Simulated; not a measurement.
# Hf₄S₈F (charge −1): single-point calculation

System: Hf₄S₈F (defect cell, 13 atoms in the cell, total charge −1).
Method: DFT PBE+D3(BJ), scalar-relativistic, plane waves, PAW, PAW set soft_1, no spin polarisation.

The structure derives from a Materials Project entry. Figures and captions count atoms from 1; the log counts them from 0 in places.

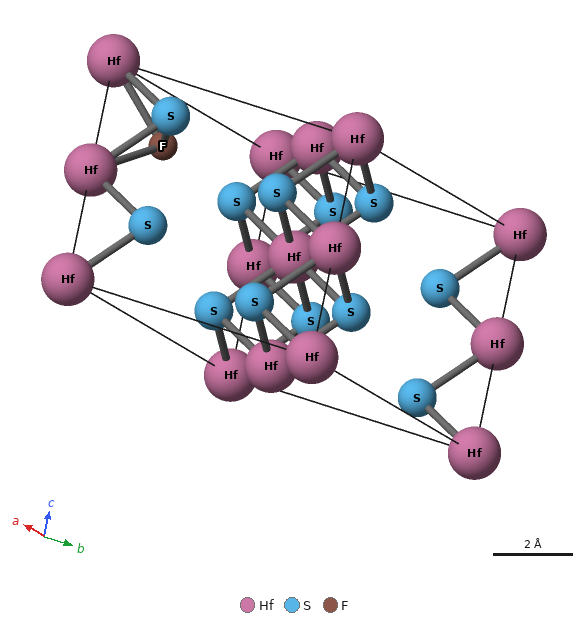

**Figure 1.** The structure as given in the input (ball-and-stick view of the cell of the calculation, seen at an oblique angle).

The input:
```yaml
crystal:
  lattice:
    - [-3.606456509, 0.0, -5.7711732071]
    - [-3.606456509, 0.0, 5.7711732071]
    - [3.606456509, 6.2465659089, 0.0]
  atoms:
    - { symbol: Hf, position: [1.0, 0.0, 0.0] }
    - { symbol: Hf, position: [0.5, 0.5, 0.0] }
    - { symbol: Hf, position: [1.0, 0.0, 0.5] }
    - { symbol: Hf, position: [0.5, 0.5, 0.5] }
    - { symbol: S, position: [0.9594927159, 0.7071739508, 0.1666666667] }
    - { symbol: S, position: [0.4594927159, 0.2071739508, 0.1666666667] }
    - { symbol: S, position: [0.9594927159, 0.7071739508, 0.6666666667] }
    - { symbol: S, position: [0.4594927159, 0.2071739508, 0.6666666667] }
    - { symbol: S, position: [0.5405072841, 0.7928260492, 0.3333333333] }
    - { symbol: S, position: [0.0405072841, 0.2928260492, 0.3333333333] }
    - { symbol: S, position: [0.5405072841, 0.7928260492, 0.8333333333] }
    - { symbol: S, position: [0.0405072841, 0.2928260492, 0.8333333333] }
    - { symbol: F, position: [0.75, 0.0833333333, -0.25] }
total_charge: -1
basis:
  ecutwfc: 420
kpoints:
  mp_grid: { grid: [4, 4, 4] }
hamiltonian:
  xc: pbe
  pseudopotentials: { kind: paw, paw: { folder: soft_1 } }
  dispersion: d3bj
scf:
  occupations: { method: gaussian, width: 0.05 }
output:
  forces: true
  stress: true
  eigenvalues: true
  write_density: true
  write_potential: true
  elf: true
  volumetric_format: npy
```

Hardware: 4 threads of Arm Neoverse V1, 24 GiB of memory available, shared host.

Run as:
```bash
dft run input.yaml --threads 4 --pin off --max-ram 8192MiB --backend cpu --events-out ev --progress --plain --runs-dir out
```

Log:
```
Engine: dft, aarch64-unknown-linux-gnu
Pseudopotentials: kind: paw
Pseudopotential: Hf, paw, valence charge 26, recommended cutoff 420 eV (normal), [file]
Pseudopotential: S, paw, valence charge 6, recommended cutoff 420 eV (normal), [file]
Pseudopotential: F, paw, valence charge 7, recommended cutoff 420 eV (normal), [file]
Functional definition: PBE
  parameter kappa = 0.804
  parameter beta = 0.06672455060314922
  exchange = pbe_x(kappa = kappa, mu = beta*pi^2/3)
  correlation = pbe_c(beta = beta)
Crystal: 13 atoms, lattice volume = 260.026 Å³
Basis set: ecut = 420 eV, 5055 PW (Γ), exchange–correlation on 96×96×100 points (8 copies of the dense FFT grid, shifted against one another)
Bands: 96, of which v1, the nominal top of the filled ones, is band 80 counted from 1 (79 counted from 0)
Symmetry: 1 space group operations
Space group: P1 (ITA 1), of the structure as read, at distance tolerance 6.4e-5 Å
k-points: 36 of 64 (time reversal used)
Non-local potential: Hf, projectors of the file, l = 0: 3, l = 1: 2, l = 2: 2, l = 3: 3
Non-local potential: S, projectors of the file, l = 0: 2, l = 1: 2, l = 2: 1
Non-local potential: F, projectors of the file, l = 0: 2, l = 1: 2, l = 2: 1
PAW form: soft (Blöchl's): semilocal exchange-correlation on the pseudo side does not see the compensation charge
PAW one-centre angular grid: Hf, 590 points (default); XC on 64 Gauss nodes
PAW one-centre angular grid: S, 110 points (default); XC on 64 Gauss nodes
PAW one-centre angular grid: F, 110 points (default); XC on 64 Gauss nodes
Initial density: superposition of atomic densities (chi_scale 0.1, normalization cell, long waves kept (reshape's long-wave potential 0.13 eV rms))
Initial wavefunctions: pseudopotential atomic-orbital guess
Functional: x = pbe(κ = 0.804, μ = 0.2195149727645171), c = pbe(β = 0.06672455060314922)
SCF iter   1: F=—  HF=-70976.373359 eV  |F-HF|=—  |Δ(HF+E_count)|=         —  Δρ=2.90e-1  dr2=4.15e2  ethr=3.10e-3  ⟨swp⟩=8.0  Hψ=14904  notcnv=0  defer=5
preconditioner: auto → LDOS  [metal: Δε(μ)=0.016 eV  Ē_g=12.278 eV  σ=0.050 eV  W_gap=0.17  n_scr=70 (ndim 8)  ℏωp=26.1 eV  f_vac=0.017  D(μ)=7.88/eV (n_scr^D=58)  β→1.0]
SCF iter   2: F=—  HF=-71006.290718 eV  |F-HF|=—  |Δ(HF+E_count)|=    2.99e1  Δρ=3.14e-1  dr2=2.28e2  ethr=3.10e-3  ⟨swp⟩=11.2  Hψ=26110  notcnv=0  defer=366
preconditioner: auto → Resta (q_TF=auto, 2.516 Å⁻¹)  ε∞=5.4  [insulator: Δε(μ)=0.914 eV  Ē_g=11.985 eV  σ=0.050 eV  W_gap=1.00  n_scr=70 (ndim 8)  ℏωp=25.2 eV  f_vac=0.047  D(μ)=0.00/eV (n_scr^D=0)  ε∞_Penn≈5.4  β→0.5]
SCF iter   3: F=—  HF=-70932.341136 eV  |F-HF|=—  |Δ(HF+E_count)|=    7.39e1  Δρ=1.22e-1  dr2=3.51e1  ethr=3.10e-3  ⟨swp⟩=7.9  Hψ=12027  notcnv=0  defer=368
SCF iter   4: F=—  HF=-70921.516974 eV  |F-HF|=—  |Δ(HF+E_count)|=    1.08e1  Δρ=2.04e-2  dr2=9.66e-1  ethr=3.10e-3  ⟨swp⟩=6.6  Hψ=9469  notcnv=0  defer=370
SCF iter   5: F=—  HF=-70921.464304 eV  |F-HF|=—  |Δ(HF+E_count)|=   5.27e-2  Δρ=1.66e-2  dr2=1.12e0  ethr=6.03e-4  ⟨swp⟩=4.6  Hψ=6809  notcnv=0  defer=368
SCF iter   6: F=—  HF=-70921.312023 eV  |F-HF|=—  |Δ(HF+E_count)|=   1.52e-1  Δρ=9.90e-3  dr2=3.03e-1  ethr=6.03e-4  ⟨swp⟩=4.4  Hψ=4933  notcnv=0  defer=371
SCF iter   7: F=—  HF=-70921.257364 eV  |F-HF|=—  |Δ(HF+E_count)|=   5.47e-2  Δρ=5.71e-3  dr2=9.74e-2  ethr=1.90e-4  ⟨swp⟩=5.2  Hψ=6770  notcnv=0  defer=369
SCF iter   8: F=—  HF=-70921.249035 eV  |F-HF|=—  |Δ(HF+E_count)|=   8.33e-3  Δρ=2.60e-3  dr2=1.78e-2  ethr=6.09e-5  ⟨swp⟩=3.2  Hψ=4432  notcnv=0  defer=353
SCF iter   9: F=—  HF=-70921.246994 eV  |F-HF|=—  |Δ(HF+E_count)|=   2.04e-3  Δρ=5.28e-4  dr2=7.30e-4  ethr=1.11e-5  ⟨swp⟩=3.0  Hψ=5650  notcnv=0  defer=351
SCF iter  10: F=—  HF=-70921.247171 eV  |F-HF|=—  |Δ(HF+E_count)|=   1.77e-4  Δρ=7.71e-4  dr2=1.94e-3  ethr=4.56e-7  ⟨swp⟩=3.9  Hψ=7012  notcnv=0  defer=350
SCF iter  11: F=—  HF=-70921.246947 eV  |F-HF|=—  |Δ(HF+E_count)|=   2.23e-4  Δρ=8.66e-5  dr2=2.95e-5  ethr=4.56e-7  ⟨swp⟩=3.3  Hψ=5794  notcnv=0  defer=349
SCF iter  12: F=—  HF=-70921.246817 eV  |F-HF|=—  |Δ(HF+E_count)|=   1.30e-4  Δρ=2.89e-5  dr2=3.38e-6  ethr=1.84e-8  ⟨swp⟩=2.8  Hψ=5607  notcnv=0  defer=349
SCF iter  13: F=—  HF=-70921.246822 eV  |F-HF|=—  |Δ(HF+E_count)|=   4.62e-6  Δρ=1.15e-5  dr2=4.42e-7  ethr=2.11e-9  ⟨swp⟩=2.7  Hψ=5516  notcnv=0  defer=349
SCF iter  14: F=—  HF=-70921.246822 eV  |F-HF|=—  |Δ(HF+E_count)|=   2.30e-7  Δρ=6.04e-6  dr2=1.26e-7  ethr=6.25e-11  ⟨swp⟩=25.2  Hψ=43011  notcnv=0
SCF iter  15: F=-70921.246822 eV  HF=-70921.246822 eV  |F-HF|=2.19e-8  |Δ(HF+E_count)|=   4.03e-8  Δρ=2.32e-6  dr2=1.67e-8  ethr=6.25e-11  ⟨swp⟩=10.0  Hψ=26788  notcnv=0
SCF 1 converged in 15 iterations: F = -70921.246822 eV  dr2 = 1.67e-8
  greatest PAW one-centre occupation: 0.999 electrons in one spin orbital (limit 2), on the Hf atom at site 3 (counted from 0), in its partial waves of l = 0
```

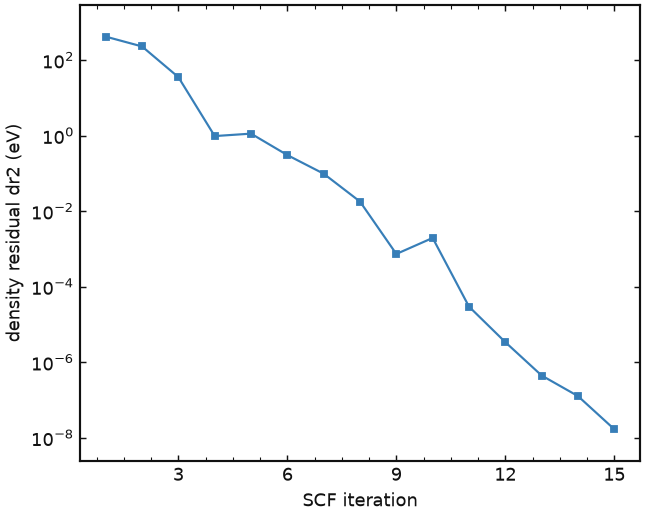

**Figure 2.** Convergence of the self-consistent field: density residual dr2 against the SCF iteration. The residual comes down, with one marked jump up, by a factor of about 2.5, at step 10.

```
SCF converged after 15 iterations
Free energy (F): -70921.246822 eV
Harris-Foulkes:  -70921.246822 eV  (|F-HF|=2.19e-8)
Internal energy: -70921.238407 eV  (E = F + TS)
E sigma→0 (E₀):  -70921.242615 eV
Entropy (-TS):   -0.008415 eV (-0.647 meV/atom)
Fermi energy:    10.548520 eV
--- Per-component energies (eV) ---
  E_band       = -787.516344
  E_kinetic    = 2698.903361
  E_local      = -37286.185405  (includes V_loc(G=0)·N_el)
  E_nonlocal   = 609.762184
  E_hartree    = 17690.620412
  E_xc         = -1867.957247
  E_vxc        = -1797.521054  (∫ρ·V_xc dr)
  E_paw        = -35867.233080  (= ΣΔE_a)
  E_vpaw       = -393.717668  (= ΣTr[D̂ρ^β])
  E_aug_tail   = 0.001011  (compensation charges beyond the density's cutoff)
  E_ewald      = -16894.895544
  E_disp       = -4.254099  (pairwise vdW)
  E_smearing   = -0.008415  (= −TS)
  E_closure    = -0.000000  (closes the sum)
  E_deformation_potential = -16.249523  (in the stress; not in F)
  Σ components = -70921.246822   (vs F -70921.246822, Δ=0.00e0)
--- Forces (eV/Å), atoms counted from 1 ---
  atom   1  Hf     0.21858213     0.04769380    -0.18112933
  atom   2  Hf    -0.18541632     0.11328215    -0.20305140
  atom   3  Hf    -0.75481736     0.25351151    -0.34489569
  atom   4  Hf     0.34803440     0.14791208     0.00057962
  atom   5  S     -0.09404264    -0.15352557    -0.01877026
  atom   6  S      0.09600930     0.06137172    -0.17381782
  atom   7  S     -0.02176648     0.09659223     0.00247866
  atom   8  S      0.09780803    -0.40389767     0.99029779
  atom   9  S      0.22977317    -0.76778444    -0.08682311
  atom  10  S     -0.03083629    -0.08290182     0.13551693
  atom  11  S      2.92690713     0.40563009    -0.64592625
  atom  12  S     -5.48288615     0.84013716    -1.48432018
  atom  13  F      2.65264524    -0.55797856     2.00986402
  max |Σ_I F_I| component: 4.27e-5 eV/Å
--- Stress (GPa, compression-positive) ---
        8.544199      -0.980247       1.591950
       -0.980247      -0.460532      -0.996632
        1.591951      -0.996632       3.279240
  P = ⅓ Tr σ = 3.7876 GPa (37.876 kbar)
--- Band table (eV; the first three rows and the last of 36) ---
  k-point 0: bands = ["-52.6436", "-52.5686", "-52.4239", "-52.3026", "-21.4227", "-21.3409", "-21.3147", "-21.2697", "-21.2168", "-21.1906", "-21.1263", "-21.0872", "-21.0605", "-20.9895", "-20.9582", "-20.9190", "-15.9113", "-3.8576", "-3.6227", "-2.7410", "-2.7289", "-2.6897", "-2.6693", "-2.6251", "-2.6093", "-2.5704", "-2.5682", "-2.5587", "-2.5441", "-2.5162", "-2.5052", "-2.4944", "-2.4888", "-2.4816", "-2.4776", "-2.4422", "-2.3997", "-2.3927", "-2.3499", "-2.3471", "-2.3370", "-2.3303", "-2.2815", "-2.2653", "-2.2564", "-2.2318", "-2.2293", "-2.2167", "-2.2047", "-2.0410", "-1.9550", "-1.8378", "-1.8018", "2.1784", "2.4132", "2.6635", "4.1831", "4.4709", "4.5738", "5.0507", "5.7165", "6.0446", "6.4512", "6.5130", "6.5542", "6.6672", "6.7089", "6.7682", "6.8895", "7.2593", "7.3962", "7.5246", "8.1189", "8.2902", "8.3828", "8.6417", "8.9062", "9.1796", "9.3120", "10.2447", "10.4800", "10.6136", "10.9139", "11.3546", "11.5370", "12.0206", "13.4452", "13.4722", "13.5296", "13.5903", "13.6433", "13.6942", "14.5433", "14.7053", "14.7913", "14.8432"]
  k-point 1: bands = ["-52.6436", "-52.5686", "-52.4239", "-52.3026", "-21.4067", "-21.3285", "-21.3079", "-21.2673", "-21.2264", "-21.1975", "-21.1319", "-21.0793", "-21.0622", "-20.9964", "-20.9666", "-20.9286", "-15.9109", "-3.7318", "-3.5741", "-2.8545", "-2.7101", "-2.6903", "-2.6727", "-2.6429", "-2.6119", "-2.5706", "-2.5683", "-2.5584", "-2.5437", "-2.4958", "-2.4932", "-2.4892", "-2.4820", "-2.4775", "-2.4701", "-2.4201", "-2.3967", "-2.3884", "-2.3502", "-2.3470", "-2.3360", "-2.3303", "-2.2936", "-2.2701", "-2.2385", "-2.2317", "-2.2177", "-2.2138", "-2.2046", "-2.0825", "-2.0300", "-1.9287", "-1.8681", "2.1577", "2.4468", "2.7618", "4.4947", "4.7398", "4.8907", "5.1951", "5.5910", "6.0100", "6.2246", "6.3452", "6.5479", "6.5942", "6.7234", "6.8541", "6.9477", "7.2451", "7.3564", "7.6311", "7.7621", "7.9120", "8.0982", "8.2878", "8.4628", "8.7019", "9.2364", "10.5635", "10.7335", "10.8824", "11.0797", "11.5799", "11.9006", "12.2053", "13.0012", "13.0896", "13.2318", "13.4728", "13.5373", "13.5934", "14.2823", "14.6993", "14.8228", "15.0923"]
  k-point 2: bands = ["-52.6436", "-52.5686", "-52.4239", "-52.3026", "-21.3894", "-21.3030", "-21.2944", "-21.2872", "-21.2369", "-21.2015", "-21.1380", "-21.0676", "-21.0629", "-21.0055", "-20.9803", "-20.9353", "-15.9105", "-3.6473", "-3.3246", "-3.1469", "-2.6901", "-2.6834", "-2.6698", "-2.6539", "-2.6204", "-2.5698", "-2.5687", "-2.5582", "-2.5436", "-2.4951", "-2.4903", "-2.4825", "-2.4800", "-2.4717", "-2.4366", "-2.4172", "-2.4077", "-2.3689", "-2.3506", "-2.3471", "-2.3351", "-2.3302", "-2.3070", "-2.2762", "-2.2338", "-2.2317", "-2.2178", "-2.2054", "-2.1305", "-2.1152", "-2.1084", "-2.0211", "-1.9574", "2.1442", "2.4771", "2.8407", "5.0316", "5.0835", "5.2163", "5.2930", "5.6630", "5.9722", "6.1443", "6.3338", "6.4819", "6.5177", "6.6028", "6.7838", "6.7857", "6.7935", "7.0910", "7.4562", "7.5532", "7.5833", "7.9125", "8.2157", "8.4175", "8.6754", "8.8964", "10.5310", "10.8975", "11.3710", "11.8511", "11.9104", "12.0291", "12.1785", "12.5827", "12.6726", "12.7777", "12.8593", "13.5298", "13.5944", "14.6830", "14.7356", "14.8550", "14.9430"]
  k-point 35: bands = ["-52.6436", "-52.5686", "-52.4239", "-52.3026", "-21.3894", "-21.3030", "-21.2944", "-21.2872", "-21.2369", "-21.2016", "-21.1380", "-21.0676", "-21.0629", "-21.0055", "-20.9803", "-20.9353", "-15.9100", "-3.6449", "-3.0927", "-3.0282", "-2.8216", "-2.7631", "-2.6711", "-2.6480", "-2.6156", "-2.5700", "-2.5656", "-2.5583", "-2.5435", "-2.4953", "-2.4904", "-2.4824", "-2.4814", "-2.4773", "-2.4307", "-2.4192", "-2.4013", "-2.3524", "-2.3477", "-2.3473", "-2.3419", "-2.3317", "-2.3283", "-2.2666", "-2.2334", "-2.2314", "-2.2178", "-2.2135", "-2.2053", "-2.1515", "-2.1169", "-2.0898", "-2.0104", "2.0822", "2.4707", "2.8809", "5.0899", "5.3634", "5.4467", "5.5100", "5.7446", "5.8217", "5.9616", "6.1552", "6.3590", "6.6431", "6.6871", "6.7576", "6.8395", "6.8876", "7.0900", "7.3350", "7.3667", "7.5691", "7.8910", "8.2421", "8.2822", "8.3282", "8.9267", "10.4434", "10.8663", "11.3085", "11.7774", "11.8205", "12.5338", "12.6338", "12.7021", "12.8106", "13.1074", "13.1321", "13.4523", "13.5086", "14.3350", "14.3880", "14.5317", "14.7994"]
```

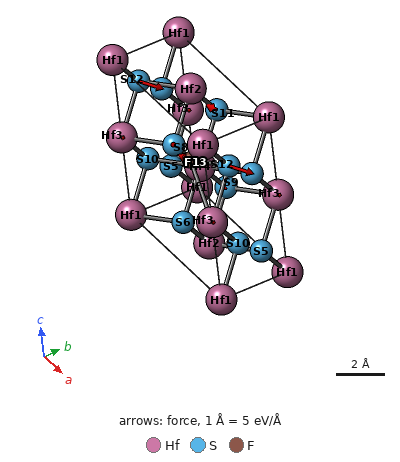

**Figure 3.** Forces on the atoms as red arrows (ball-and-stick view of the cell of the calculation, seen slightly off an axis; atoms are numbered from 1 in the order of the input); the smallest are left out. The largest act on S12 (5.74 eV/Å); F13 (3.37 eV/Å); S11 (3.02 eV/Å). The geometry is not a stationary point of this energy.

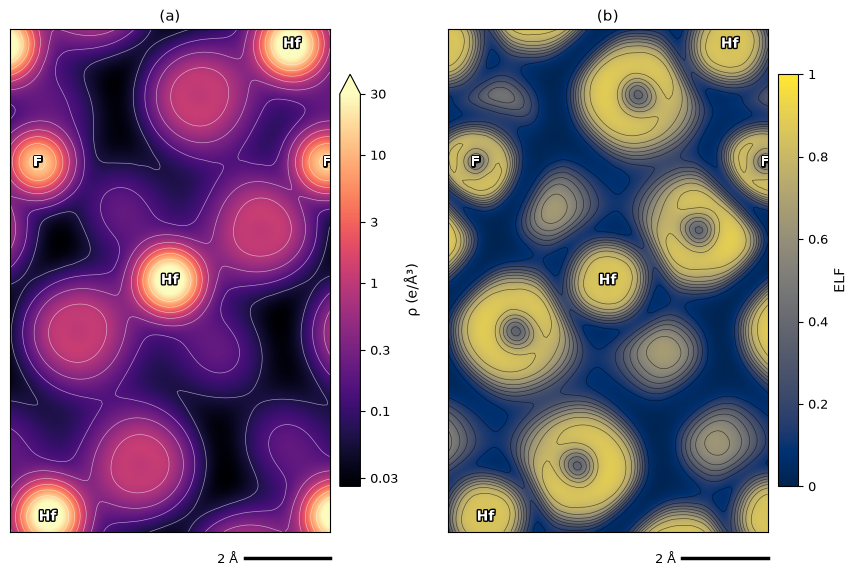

**Figure 4.** (a) valence electron density; (b) ELF on the (101) plane of the calculation cell. Atoms in the plane: Hf and F. Away from the nuclei the density in this plane falls to 0.03 e/Å³ at its lowest. The strong features right at Hf lie inside the PAW spheres (semicore, d or f shells) and say nothing about bonding. In a PAW calculation such maps are meaningful between the atoms, not at the nuclei.

Results in brief:

| quantity | value |
| --- | --- |
| outcome | converged |
| electrons treated | 160 |
| free energy | −70921.2468 eV |
| Fermi energy | 10.549 eV |
| gap on the k-point mesh | none (metallic) |
| pressure | 3.79 GPa |
| largest force (length of the vector) | 5.742 eV/Å |
| wall time | 67 s (CPU time 4.4 min) |
| peak memory | 1.1 GiB |

Notes:

Spin–orbit coupling is left out, which matters for Hf.
